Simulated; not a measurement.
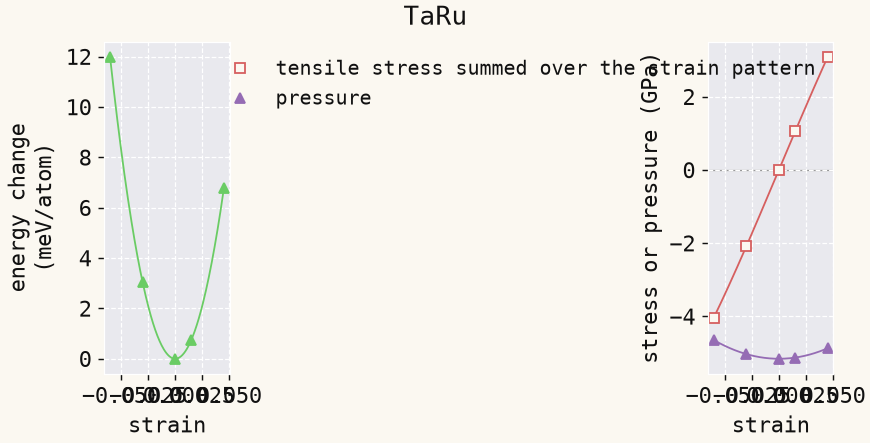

Method: homogeneous strain of a crystal along one Voigt pattern with engineering shear, fractional coordinates fixed, by plane-wave density functional theory with PAW datasets, free energies less that of the undisturbed cell, pressure positive in compression; scalar-relativistic. Level: r2SCAN, no spin polarisation.

```tsv
setting	value
wave cutoff	500 eV
k mesh	18×18×12
occupations	Gaussian
smearing width	0.15 eV
k shift	(0, 0, 0) (mesh steps)
start	as given
strain pattern	(0, 0, 0, 1, 0, 0) (xx yy zz yz xz xy with engineering shear)
```

Starting cell:
```
CELL_PARAMETERS angstrom
1.65412 -2.34161 0.00000
1.65412 2.34161 0.00000
0.00000 0.00000 4.16242
ATOMIC_POSITIONS crystal
Ta 0.50000 0.50000 0.50000
Ru 0.00000 0.00000 0.00000
```

Figure. Energy change, tensile stress summed over the strain pattern and pressure against strain for TaRu, space group Cmmm (No. 65).

The energy rises on both sides of the starting structure, which is therefore the lowest of these points. The energy change is 11.99 meV/atom at strain −0.060 and 6.80 meV/atom at 0.045; the lowest computed point is at strain 0.000 (0.00 meV/atom), and no other minimum shows among the points. The tensile stress summed over the strain pattern rises from −4.036 GPa at strain −0.060 to 3.089 GPa at 0.045, and changes sign near 0.000. The pressure goes from −4.646 GPa at strain −0.060 to −4.870 GPa at 0.045, not monotonically, with a low of −5.158 GPa at 0.000.

Note: reference crystal is not relaxed.

Run times: 5 of the runs behind this (r2SCAN single point; inputs of 2 atoms) needed 73 to 98 s of wall time each (median 96 s), on one thread of Intel Xeon Platinum 8259CL (Skylake/Cascade Lake) or Intel Xeon at 2.5 GHz (Skylake/Cascade Lake). Launch command: `dft run input.yaml --threads 1 --pin off --max-ram 2560MiB --backend cpu --events-out ev --progress --plain --runs-dir out`. The hosts were shared, and the program was a development build.
